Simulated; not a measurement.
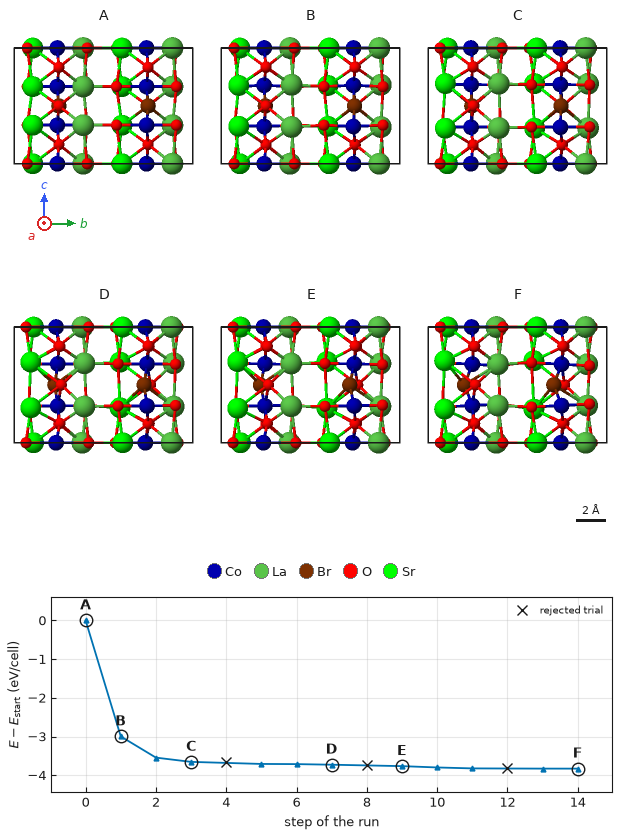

Frames of a relaxation of a defect cell of composition Sr3La3Co3BrO11, marked on the history of the run. Style: ball-and-stick. Shown: the conventional cell (2 times the calculation's cell) (origin shifted), along the a axis. Lengths and directions refer to the drawn axes.

Method: DFT PBEsol+U, scalar-relativistic, plane waves, PAW. Set-up: plane-wave cutoff 420 eV; k-point mesh 5 × 5 × 5; occupations gaussian; smearing width 0.05 eV; U Co 4.0 eV; collinear spin; atoms relaxed in a fixed cell; force threshold 0.03 eV/Å; at most 40 steps.

**Describe the path.**

The energy falls by 3.830 eV per cell of the calculation in 11 accepted moves (14 points after the start). Largest force component: 9.6 eV/Å at the start, 0.015 eV/Å at the end. The line search rejected the trial steps at points 4, 8, 12 of the run, counted from 0. The largest move is that of the Br atom, 0.58 Å along −b. By element the largest moves are Br 0.58 Å, Sr 0.43 Å, O 0.24 Å, Co 0.17 Å, La 0.11 Å. The lattice vectors keep their values. Near-neighbour distances that change, for instance: O–Sr 2.715 → 3.236 Å, Br–La 2.548 → 3.064 Å, Co–Sr 3.187 → 3.677 Å, Co–Sr 3.187 → 3.593 Å. Bond angles that change, for instance: Sr–Br–Sr 92.5° → 117.9°, Co–Br–Co 173.5° → 150.3°, La–Br–Sr 178.0° → 161.6°. The run took 17 min on 8 threads of Arm Neoverse V2, on a shared host, peak memory 3.2 GiB. From step 0 to 1: La atoms move most (0.19 Å), energy −2.998 eV per cell of the calculation. From step 1 to 3: O atoms move most (0.17 Å), energy −0.658 eV per cell of the calculation. From step 3 to 7: the Br atom moves most (0.21 Å), energy −73.3 meV per cell of the calculation. From step 7 to 9: the Br atom moves most (0.10 Å), energy −36.9 meV per cell of the calculation. From step 9 to 14: the Br atom moves most (0.21 Å), energy −64.2 meV per cell of the calculation.

| step | E − E(0), meV/atom | largest force component, eV/Å | note |
| --- | --- | --- | --- |
| 0 | 0.00 | 9.5897 |  |
| 1 | -142.77 | 2.2952 |  |
| 2 | -168.85 | 0.5672 |  |
| 3 | -174.09 | 0.4732 |  |
| 4 | -174.05 | 0.6014 | rejected |
| 5 | -176.64 | 0.0561 |  |
| 6 | -176.83 | 0.1112 |  |
| 7 | -177.58 | 0.2413 |  |
| 8 | -177.45 | 0.7475 | rejected |
| 9 | -179.33 | 0.3297 |  |
| 10 | -180.96 | 0.2827 |  |
| 11 | -182.11 | 0.1733 |  |
| 12 | -181.42 | 0.5534 | rejected |
| 13 | -182.38 | 0.0510 |  |
| 14 | -182.39 | 0.0149 |  |

Limits of the set-up: the periodic images lie only 5.4 Å apart, so the values are limited by the cell's size.
